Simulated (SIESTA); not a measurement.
## A series of single points on NaCl

System: NaCl (Pm-3m, 2 atoms in the cell).
Method: Kohn-Sham DFT of a periodic cell, PBE, PseudoDojo 0.4 standard, converted to PSML, no spin polarisation (SIESTA 5.4.2).

The 7 runs differ only in the geometry, by an even scaling of the cell at fixed fractional positions. The structure derives from a Materials Project entry.

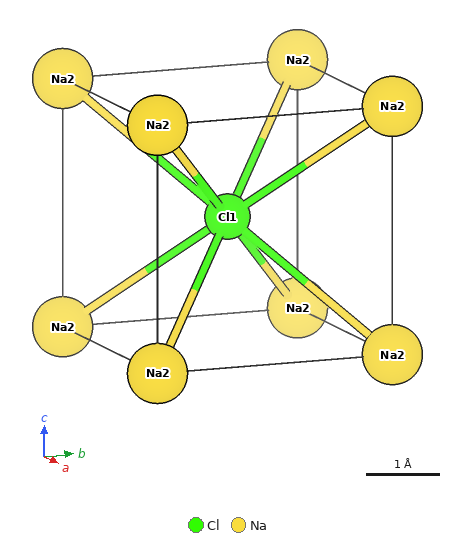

Figure 1. The structure of run 4 (ball-and-stick view of the cell of the calculation, seen slightly off an axis; atoms are numbered from 1 in the order of the input).

### Input of run 4
```
SystemName                      NaCl
SystemLabel                     NaCl
NumberOfSpecies                 2
NumberOfAtoms                   2
%block ChemicalSpeciesLabel
  1  17 Cl
  2  11 Na
%endblock ChemicalSpeciesLabel

LatticeConstant                 1.0 Ang
%block LatticeVectors
     3.5021900000     0.0000000000     0.0000000000
     0.0000000000     3.5021900000     0.0000000000
     0.0000000000     0.0000000000     3.5021900000
%endblock LatticeVectors
AtomicCoordinatesFormat         Fractional
%block AtomicCoordinatesAndAtomicSpecies
     0.5000000000     0.5000000000     0.5000000000  1  Cl
     0.0000000000     0.0000000000     0.0000000000  2  Na
%endblock AtomicCoordinatesAndAtomicSpecies

%block kgrid.MonkhorstPack
    8   0   0  0.0
    0   8   0  0.0
    0   0   8  0.0
%endblock kgrid.MonkhorstPack
XC.Functional                   GGA
XC.Authors                      PBE
PAO.BasisSize                   DZP
PAO.EnergyShift                 0.002 Ry
Mesh.Cutoff                     800 Ry
OccupationFunction              FD
ElectronicTemperature           0.05 eV
MaxSCFIterations                120
SCF.MustConverge                false
SCF.Mixer.Method                Pulay
SCF.Mixer.Weight                0.25
SCF.Mixer.History               8
SCF.DM.Tolerance                5.0e-05
SCF.H.Tolerance                 1.0e-03 eV
WriteForces                     true
Charge.Mulliken                 end
%block PAO.Basis
  Na 4
  n=2 0 1
    3.027
  n=3 0 2
    9.500 0.000
  n=2 1 1
    3.590
  n=3 1 1
    9.500
%endblock PAO.Basis
```

Command:
```bash
siesta < NaCl.fdf > NaCl.out 2>&1
```

Run 3 differs from it as follows:
```diff
-     3.5021900000     0.0000000000     0.0000000000
-     0.0000000000     3.5021900000     0.0000000000
-     0.0000000000     0.0000000000     3.5021900000
+     3.4786846609     0.0000000000     0.0000000000
+     0.0000000000     3.4786846609     0.0000000000
+     0.0000000000     0.0000000000     3.4786846609
```

### Results, with one run withheld

```csv
run,volume per atom (Å³),"free energy per atom, from the lowest run given (meV)",pressure (GPa),gap on the mesh (eV)
1,20.189,7.48,1.96,4.21
2,20.619,3.28,1.20,4.13
3,21.048,?,?,?
4,21.478,0.00,0.04,3.98
5,21.907,0.67,−0.51,3.92
6,22.337,2.70,−0.96,3.85
7,22.766,5.78,−1.34,3.79
```

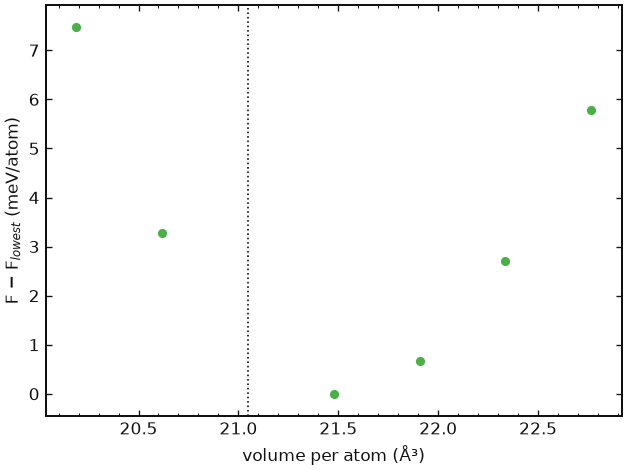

Figure 2. Free energy per atom of the runs given; the dotted line marks run 3.

Fit the runs given and predict run 3.

A cubic polynomial in V^(−2/3) (the Birch–Murnaghan form), fitted to the 6 runs given, misses them by at most 0.05 meV per atom. With x = V^(−2/3) − 0.12926 Å⁻², it reads F = 0.029592 − 52.324 x + 2.4438e+05 x² + 3.2618e+05 x³ (meV per atom). At run 3 it gives 0.83 meV per atom, and the run itself gives 0.88. The slope of the fit gives a pressure −dF/dV of 0.59 GPa there, and the run prints 0.61 GPa. The fit has its minimum at 21.491 Å³ per atom, where V d²F/dV² gives 27.1 GPa: the bulk modulus at this level, since symmetry fixes the shape and the positions. The gap on the mesh goes, without turning, from 4.21 eV in run 1 to 3.79 eV in run 7; run 3 has 4.05 eV. These are gaps of this functional on this mesh, which can miss the band edges; they aren't the measured gap.

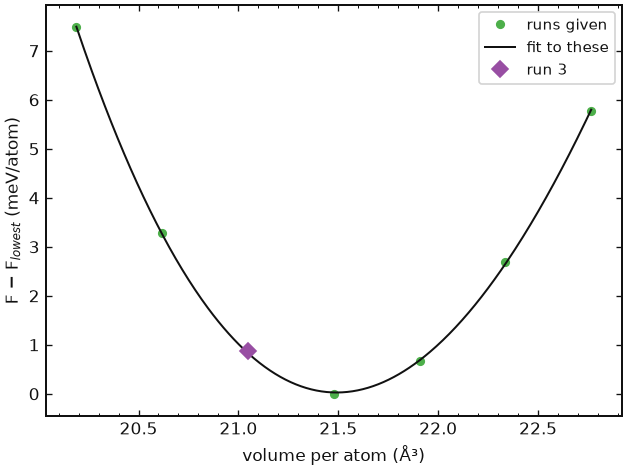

Figure 3. The fit and the withheld run.

### Some lines of the output (run 3)
```
[...]
outcell: Cell volume (Ang**3)        :     42.0964
stepf: Fermi-Dirac step function
siesta: Etot    =     -1693.057245
siesta: FreeEng =     -1693.057245
        iscf     Eharris(eV)        E_KS(eV)     FreeEng(eV)     dDmax    Ef(eV) dHmax(eV)
siesta: E_KS(eV) =            -1693.2550
siesta: E_KS - E_eggbox =     -1693.2550
siesta: Etot    =     -1693.254980
siesta: FreeEng =     -1693.254980
siesta:         Fermi =      -5.609340
siesta: Cell volume =         42.096422 Ang**3
    Orbital volume contribution        =           2.150353 eV
```

Notes: Points of doubt noted for this run: mulliken charges of long orbitals. With a small basis of atomic orbitals these values can differ much from converged plane-wave results.

Time and hardware: 7 timed runs behind this (PBE single point; inputs of 2 atoms) needed 26 to 30 s of wall time each (median 28 s), on one thread of Arm Neoverse V1. Launch command of the longest: `siesta NaCl.fdf > NaCl.out 2>&1`. The hosts were shared with other jobs.
